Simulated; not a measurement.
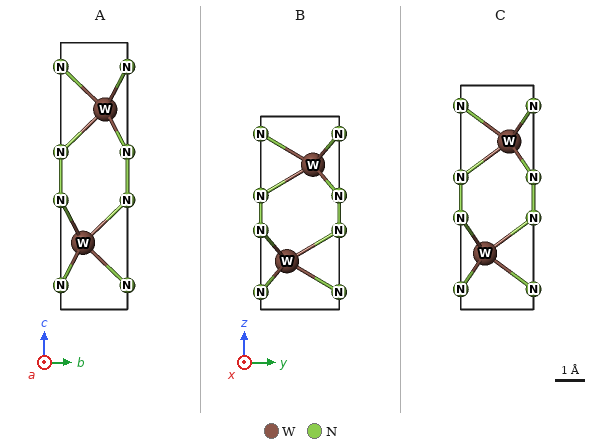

Crystalline WN₂ (P6_3/mmc): the ratio of the cell's length along z to its lengths across, counted as 1 for the reference, is changed at fixed volume (a c/a path), with the atoms kept at their fractional coordinates. x, y and z are the Cartesian axes of the input. The picture is a ball-and-stick view of the cell of the calculation, repeated 1 × 1 × 1 with one cell outlined, seen along the a axis.

All numbers below come from an electronic-structure code, DFT PBEsol, scalar-relativistic, plane waves, PAW. Set-up: plane-wave cutoff 420 eV; k-point mesh 12 × 12 × 4; occupations gaussian; smearing width 0.05 eV; no spin polarisation. Energies (free energies at the smearing named) are counted from the relaxed crystal.

Q: Order these geometries by energy, lowest first.

A: Lowest first: C (the relative ratio 1.00, 0 meV/atom), B (the relative ratio 0.80, 738 meV/atom), A (the relative ratio 1.30, 920 meV/atom). Over the whole scan: the lowest computed point lies at the relative ratio 1.00 (0 meV/atom). At the ends of the scan the energy is 738 meV/atom (0.80) and 920 meV/atom (1.30). The distortion keeps the space group P6_3/mmc. At the relative ratio 1.30 the cell of the drawing goes a 2.902 → 2.659 Å, b 2.902 → 2.659 Å, c 7.740 → 9.219 Å. The band gap on the mesh, 1.32 eV in the reference, closes at 1.20, 1.30.

Time and hardware: 9 of the runs behind this (PBEsol single point; inputs of 6 atoms) took 3.5 to 7.6 s of wall time each (median 4.2 s), on one thread of Intel Xeon Platinum 8375C (Ice Lake). Launch command: `dft run input.yaml --threads 1 --pin off --max-ram 2560MiB --backend cpu --events-out ev --progress --plain --runs-dir out`. The hosts were shared with other jobs. The program was a development build.
